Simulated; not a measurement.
Consider Ge16H3CI (slab).

```yaml
crystal:
  lattice:
    - [8.06015, 0.00000, 0.00000]
    - [-4.03007, 6.98029, 0.00000]
    - [0.00000, 0.00000, 24.61498]
  atoms:
    - { symbol: Ge, position: [0.66667, 0.33333, 0.32501] }
    - { symbol: Ge, position: [0.66667, 0.83333, 0.32501] }
    - { symbol: Ge, position: [0.16667, 0.33333, 0.32501] }
    - { symbol: Ge, position: [0.16667, 0.83333, 0.32501] }
    - { symbol: Ge, position: [0.50000, 0.50000, 0.35843] }
    - { symbol: Ge, position: [0.50000, 0.00000, 0.35843] }
    - { symbol: Ge, position: [0.00000, 0.50000, 0.35843] }
    - { symbol: Ge, position: [0.00000, 0.00000, 0.35843] }
    - { symbol: Ge, position: [0.00033, 0.50198, 0.46399] }
    - { symbol: Ge, position: [0.99956, 0.00048, 0.46369] }
    - { symbol: Ge, position: [0.49913, 0.50101, 0.46389] }
    - { symbol: Ge, position: [0.49811, 0.99968, 0.46399] }
    - { symbol: Ge, position: [0.83236, 0.66731, 0.49569] }
    - { symbol: Ge, position: [0.83247, 0.16760, 0.49453] }
    - { symbol: Ge, position: [0.33286, 0.66715, 0.49667] }
    - { symbol: Ge, position: [0.33279, 0.16772, 0.49563] }
    - { symbol: C, position: [0.98564, 0.01872, 0.62144] }
    - { symbol: I, position: [0.99030, 0.02087, 0.70873] }
    - { symbol: H, position: [0.03300, 0.92035, 0.60757] }
    - { symbol: H, position: [0.83872, 0.97014, 0.60848] }
    - { symbol: H, position: [0.08291, 0.16452, 0.60742] }
```

Theory: DFT PBE+D3(BJ), scalar-relativistic, plane waves, PAW.

> What can the converged valence pseudo-density and electron localisation function tell about the bonding?

C–H (1.09 Å): the density is about 2 e/Å³ at the midpoint; the ELF climbs to about 1 towards the hydrogen, as it does in any bond to H (a covalent bond by its length).
C–I (2.15 Å): the density is about 0.84 e/Å³ at the midpoint; the ELF peaks at about 0.85 in the valence shell of C, 0.8 Å from its nucleus, and is about 0.65 at the midpoint.
Ge–Ge (2.47 Å): ρ is about 0.48 e/Å³ halfway; the ELF peaks at about 0.75 between the atoms.

> Metal or insulator at this level of theory?

It has no gap at the Fermi level in this calculation.

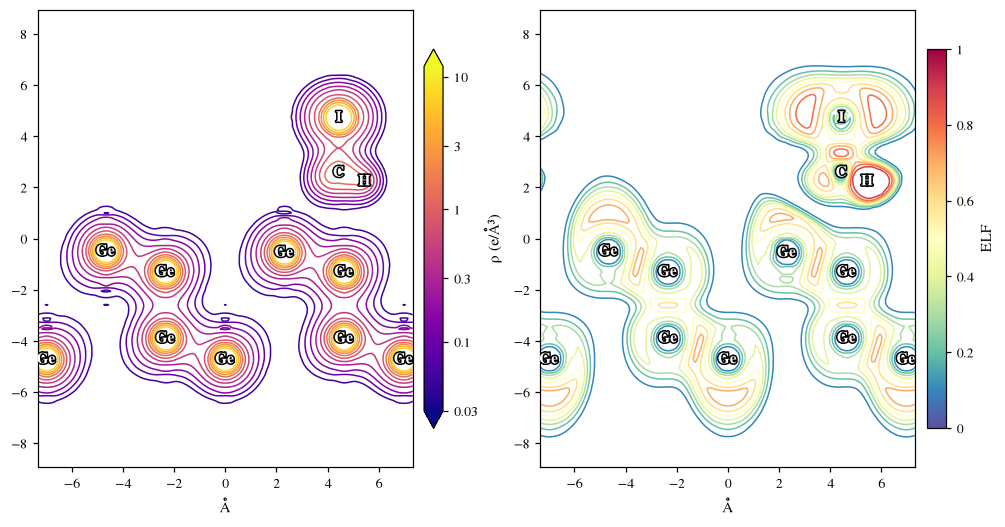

Computed valence pseudo-density and electron localisation function on the (110) plane of the calculation cell, a cut from vacuum to vacuum, in this order. 

The density is the valence pseudo-density of a PAW calculation; it isn't the true density close to the nuclei.

Timing: the PBE+D3(BJ) relaxation behind this (21 atoms in its input) took 6.6 min of wall time on 4 threads of Intel Xeon Platinum 8488C (Sapphire Rapids), with a peak memory of 4.1 GiB. Launch command: `dft run input.yaml --threads 4 --pin off --max-ram 10240MiB --backend cpu --events-out ev --progress --plain --runs-dir out`. The host was shared with other jobs. The program was a development build.
